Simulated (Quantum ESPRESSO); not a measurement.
# MnPd (P4/mmm) in Quantum ESPRESSO: single point with PBE

Aim: the single point of MnPd with PBE.

All numbers are computed with Quantum ESPRESSO 7.5; they aren't measurements. Logs are shortened: lines on timing, memory, paths and dates and some standing lists are left out, and cuts for length are marked.

## Step 1: Starting point

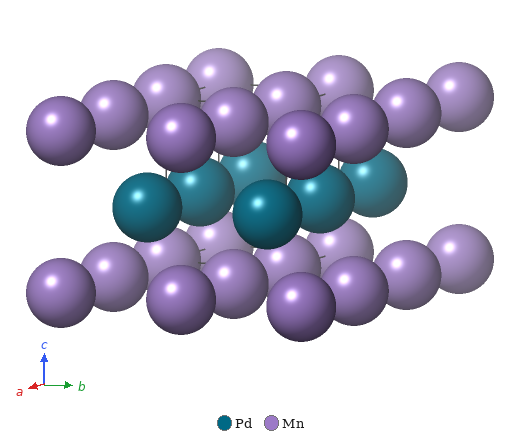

The structure, seen slightly off an axis (palladium blue, manganese light purple).

## Step 2: Single point, PBE, collinear spin, ferromagnetic start

pw.in

```
&CONTROL
  calculation = 'scf'
  prefix = 'pwscf'
  outdir = './tmp'
  pseudo_dir = './pseudo'
  tprnfor = .true.
  tstress = .true.
  disk_io = 'nowf'
/
&SYSTEM
  ibrav = 0
  nat = 2
  ntyp = 2
  ecutwfc = 65
  ecutrho = 780
  nbnd = 27
  occupations = 'smearing'
  smearing = 'fd'
  degauss = 0.00367493
  nspin = 2
  starting_magnetization(1) = 0
  starting_magnetization(2) = 0.3667
/
&ELECTRONS
  conv_thr = 4d-10
  electron_maxstep = 120
  mixing_beta = 0.3
/
ATOMIC_SPECIES
Pd   106.4200 Pd_ONCV_PBE-1.0.oncvpsp.upf
Mn    54.9380 mn_pbe_v1.5.uspp.F.UPF
CELL_PARAMETERS angstrom
   2.8770000000    0.0000000000    0.0000000000
   0.0000000000    2.8770000000    0.0000000000
   0.0000000000    0.0000000000    3.5850000000
ATOMIC_POSITIONS crystal
Pd     0.5000000000    0.5000000000    0.5000000000
Mn     0.0000000000    0.0000000000    0.0000000000
K_POINTS automatic
9 9 8 0 0 0
```

Potentials or basis: SSSP 1.3 efficiency PBE.

Launch:

```sh
OMP_NUM_THREADS=1 pw.x -in pw.in > pw.out
```

pw.out:

```text
This program is part of the open-source Quantum ESPRESSO suite
     for quantum simulation of materials; please cite
         "P. Giannozzi et al., J. Phys.:Condens. Matter 21 395502 (2009);
         "P. Giannozzi et al., J. Phys.:Condens. Matter 29 465901 (2017);
         "P. Giannozzi et al., J. Chem. Phys. 152 154105 (2020);
     in publications or presentations arising from this work. More details at

     Message from routine setup:
     using ibrav=0 with symmetry is DISCOURAGED, use correct ibrav instead

     G-vector sticks info
     --------------------
     sticks:   dense  smooth     PW     G-vecs:    dense   smooth      PW
     Sum        1829     609    185                73593    14195    2403

     Using Slab Decomposition

     bravais-lattice index     =            0
     lattice parameter (alat)  =       5.4367  a.u.
     unit-cell volume          =     200.2468 (a.u.)^3
     number of atoms/cell      =            2
     number of atomic types    =            2
     number of electrons       =        33.00
     number of Kohn-Sham states=           27
     kinetic-energy cutoff     =      65.0000  Ry
     charge density cutoff     =     780.0000  Ry
     scf convergence threshold =      4.0E-10
     mixing beta               =       0.3000
     number of iterations used =            8  plain     mixing
     Exchange-correlation=  SLA  PW   PBX  PBC
                           (   1   4   3   4   0   0   0)

     celldm(1)=   5.436742  celldm(2)=   0.000000  celldm(3)=   0.000000
     celldm(4)=   0.000000  celldm(5)=   0.000000  celldm(6)=   0.000000

     crystal axes: (cart. coord. in units of alat)
               a(1) = (   1.000000   0.000000   0.000000 )
               a(2) = (   0.000000   1.000000   0.000000 )
               a(3) = (   0.000000   0.000000   1.246090 )

     reciprocal axes: (cart. coord. in units 2 pi/alat)
               b(1) = (  1.000000  0.000000  0.000000 )
               b(2) = (  0.000000  1.000000  0.000000 )
               b(3) = (  0.000000  0.000000  0.802510 )

     PseudoPot. # 1 for Pd read from file:
     Pd_ONCV_PBE-1.0.oncvpsp.upf
     Pseudo is Norm-conserving, Zval = 18.0
     Generated using ONCVPSP code by D. R. Hamann
     Using radial grid of 1410 points,  6 beta functions with:
                l(1) =   0
                l(2) =   0
                l(3) =   1
                l(4) =   1
                l(5) =   2
                l(6) =   2

     PseudoPot. # 2 for Mn read from file:
     mn_pbe_v1.5.uspp.F.UPF
     Pseudo is Ultrasoft + core correction, Zval = 15.0
     Generated by new atomic code, or converted to UPF format
     Using radial grid of  859 points,  6 beta functions with:
                l(1) =   0
                l(2) =   0
                l(3) =   1
                l(4) =   1
                l(5) =   2
                l(6) =   2
     Q(r) pseudized with  8 coefficients,  rinner =    0.950   0.950   0.950
                                                       0.950   0.950

     atomic species   valence    mass     pseudopotential
     Pd               18.00   106.42000     Pd( 1.00)
     Mn               15.00    54.93800     Mn( 1.00)

     Starting magnetic structure
     atomic species   magnetization
     Pd              0.000
     Mn              0.367

     16 Sym. Ops., with inversion, found

   Cartesian axes

     site n.     atom                  positions (alat units)
         1        Pd     tau(   1) = (   0.5000000   0.5000000   0.6230448  )
         2        Mn     tau(   2) = (   0.0000000   0.0000000   0.0000000  )

     number of k points=    75  Fermi-Dirac smearing, width (Ry)=  0.0037
                       cart. coord. in units 2pi/alat
        k(    1) = (   0.0000000   0.0000000   0.0000000), wk =   0.0015432
        k(    2) = (   0.0000000   0.0000000   0.1003138), wk =   0.0030864
        k(    3) = (   0.0000000   0.0000000   0.2006276), wk =   0.0030864
        k(    4) = (   0.0000000   0.0000000   0.3009414), wk =   0.0030864
        k(    5) = (   0.0000000   0.0000000  -0.4012552), wk =   0.0015432
        k(    6) = (   0.0000000   0.1111111   0.0000000), wk =   0.0061728
[... 67 lines left out ...]
        k(   74) = (   0.4444444   0.4444444   0.3009414), wk =   0.0123457
        k(   75) = (   0.4444444   0.4444444  -0.4012552), wk =   0.0061728

     Dense  grid:    73593 G-vectors     FFT dimensions: (  50,  50,  64)

     Smooth grid:    14195 G-vectors     FFT dimensions: (  27,  27,  36)

     Check: negative core charge=   -0.000013
     Generating pointlists ...
     new r_m :   0.3888 (alat units)  2.1136 (a.u.) for type    1
     new r_m :   0.3888 (alat units)  2.1136 (a.u.) for type    2

     Initial potential from superposition of free atoms

     starting charge      32.4996, renormalised to      33.0000
     Starting wfcs are   23 randomized atomic wfcs +    4 random wfcs

     Self-consistent Calculation

     iteration #  1     ecut=    65.00 Ry     beta= 0.30
     Davidson diagonalization with overlap
     ethr =  1.00E-02,  avg # of iterations =  4.7

     total energy              =    -464.31868200 Ry
     estimated scf accuracy    <       0.48950827 Ry

     total magnetization       =     4.45 Bohr mag/cell
     absolute magnetization    =     4.46 Bohr mag/cell

     iteration #  2     ecut=    65.00 Ry     beta= 0.30
     Davidson diagonalization with overlap
     ethr =  1.48E-03,  avg # of iterations =  1.7

     total energy              =    -464.37764595 Ry
     estimated scf accuracy    <       0.29836598 Ry

     total magnetization       =     4.37 Bohr mag/cell
     absolute magnetization    =     4.41 Bohr mag/cell

     iteration #  3     ecut=    65.00 Ry     beta= 0.30
     Davidson diagonalization with overlap
     ethr =  9.04E-04,  avg # of iterations =  1.2

     total energy              =    -464.43117830 Ry
     estimated scf accuracy    <       0.04296973 Ry

     total magnetization       =     4.49 Bohr mag/cell
     absolute magnetization    =     4.52 Bohr mag/cell

     iteration #  4     ecut=    65.00 Ry     beta= 0.30
     Davidson diagonalization with overlap
     ethr =  1.30E-04,  avg # of iterations =  1.3

     negative rho (up, down):  0.000E+00 9.393E-05

     total energy              =    -464.44054626 Ry
     estimated scf accuracy    <       0.00917552 Ry

     total magnetization       =     4.45 Bohr mag/cell
     absolute magnetization    =     4.51 Bohr mag/cell

     iteration #  5     ecut=    65.00 Ry     beta= 0.30
     Davidson diagonalization with overlap
     ethr =  2.78E-05,  avg # of iterations =  2.4

     negative rho (up, down):  0.000E+00 9.674E-05

     total energy              =    -464.44175231 Ry
     estimated scf accuracy    <       0.00152864 Ry

     total magnetization       =     4.40 Bohr mag/cell
     absolute magnetization    =     4.48 Bohr mag/cell

     iteration #  6     ecut=    65.00 Ry     beta= 0.30
     Davidson diagonalization with overlap
     ethr =  4.63E-06,  avg # of iterations =  2.7

     negative rho (up, down):  0.000E+00 9.271E-05

     total energy              =    -464.44201945 Ry
     estimated scf accuracy    <       0.00090560 Ry

     total magnetization       =     4.40 Bohr mag/cell
     absolute magnetization    =     4.49 Bohr mag/cell

     iteration #  7     ecut=    65.00 Ry     beta= 0.30
     Davidson diagonalization with overlap
     ethr =  2.74E-06,  avg # of iterations =  1.1

     negative rho (up, down):  0.000E+00 8.867E-05

     total energy              =    -464.44211178 Ry
     estimated scf accuracy    <       0.00001896 Ry

     total magnetization       =     4.39 Bohr mag/cell
     absolute magnetization    =     4.49 Bohr mag/cell

     iteration #  8     ecut=    65.00 Ry     beta= 0.30
     Davidson diagonalization with overlap
     ethr =  5.75E-08,  avg # of iterations =  2.0

     negative rho (up, down):  0.000E+00 8.722E-05

     total energy              =    -464.44211755 Ry
     estimated scf accuracy    <       0.00000885 Ry

     total magnetization       =     4.39 Bohr mag/cell
     absolute magnetization    =     4.49 Bohr mag/cell

     iteration #  9     ecut=    65.00 Ry     beta= 0.30
     Davidson diagonalization with overlap
     ethr =  2.68E-08,  avg # of iterations =  1.7

     negative rho (up, down):  0.000E+00 8.630E-05

     total energy              =    -464.44211904 Ry
     estimated scf accuracy    <       0.00000202 Ry

     total magnetization       =     4.39 Bohr mag/cell
     absolute magnetization    =     4.49 Bohr mag/cell

     iteration # 10     ecut=    65.00 Ry     beta= 0.30
     Davidson diagonalization with overlap
     ethr =  6.11E-09,  avg # of iterations =  2.0

     negative rho (up, down):  0.000E+00 8.640E-05

     total energy              =    -464.44212017 Ry
     estimated scf accuracy    <       0.00000105 Ry

     total magnetization       =     4.39 Bohr mag/cell
     absolute magnetization    =     4.49 Bohr mag/cell

     iteration # 11     ecut=    65.00 Ry     beta= 0.30
     Davidson diagonalization with overlap
     ethr =  3.17E-09,  avg # of iterations =  1.0

     negative rho (up, down):  0.000E+00 8.653E-05

     total energy              =    -464.44212026 Ry
     estimated scf accuracy    <       0.00000011 Ry

     total magnetization       =     4.39 Bohr mag/cell
     absolute magnetization    =     4.49 Bohr mag/cell

     iteration # 12     ecut=    65.00 Ry     beta= 0.30
     Davidson diagonalization with overlap
     ethr =  3.31E-10,  avg # of iterations =  1.4

     negative rho (up, down):  0.000E+00 8.654E-05

     total energy              =    -464.44212028 Ry
     estimated scf accuracy    <          4.1E-09 Ry

     total magnetization       =     4.39 Bohr mag/cell
     absolute magnetization    =     4.49 Bohr mag/cell

     iteration # 13     ecut=    65.00 Ry     beta= 0.30
     Davidson diagonalization with overlap
     ethr =  1.25E-11,  avg # of iterations =  1.6

     negative rho (up, down):  0.000E+00 8.653E-05

     Magnetic moment per site  (integrated on atomic sphere of radius R)
     atom   1 (R=0.389)  charge= 16.3955  magn=  0.3622
     atom   2 (R=0.389)  charge= 13.5408  magn=  3.9215

     End of self-consistent calculation

     Number of k-points >= 100: set verbosity='high' to print the bands.

     the Fermi energy is    17.4822 ev

!    total energy              =    -464.44212028 Ry
     estimated scf accuracy    <          1.1E-10 Ry
     smearing contrib. (-TS)   =      -0.00046049 Ry
     internal energy E=F+TS    =    -464.44165979 Ry

     The total energy is F=E-TS. E is the sum of the following terms:
     one-electron contribution =    -180.45940887 Ry
     hartree contribution      =     107.69653920 Ry
     xc contribution           =     -51.53527210 Ry
     ewald contribution        =    -340.14351803 Ry

     total magnetization       =     4.39 Bohr mag/cell
     absolute magnetization    =     4.49 Bohr mag/cell

     convergence has been achieved in  13 iterations

     negative rho (up, down):  0.000E+00 8.653E-05

     Forces acting on atoms (cartesian axes, Ry/au):

     atom    1 type  1   force =     0.00000000    0.00000000    0.00000000
     atom    2 type  2   force =     0.00000000    0.00000000    0.00000000

     Total force =     0.000000     Total SCF correction =     0.000000

     Computing stress (Cartesian axis) and pressure

     negative rho (up, down):  0.000E+00 8.653E-05
          total   stress  (Ry/bohr**3)                   (kbar)     P=       30.91
   0.00032756   0.00000000   0.00000000           48.19        0.00        0.00
   0.00000000   0.00032756   0.00000000            0.00       48.19        0.00
   0.00000000   0.00000000  -0.00002481            0.00        0.00       -3.65

=------------------------------------------------------------------------------=
   JOB DONE.
=------------------------------------------------------------------------------=
```

Run time: 2.2 min. Hardware: 1 thread of Arm Neoverse V1, shared host; peak memory 0.4 GiB.

What came out:

```yaml
Free_energy: -6319.0570 eV
Pressure: 3.1 GPa
Band_gap_on_the_k_mesh: none (metal or under the smearing width)
Net_moment: 4.39 μB per cell
Absolute_moment: 4.49 μB per cell
Site_moments: Pd +0.36; Mn +3.92 μB
Valence_electrons_inside_the_program's_atomic_spheres: Pd 16.40; Mn 13.54
```
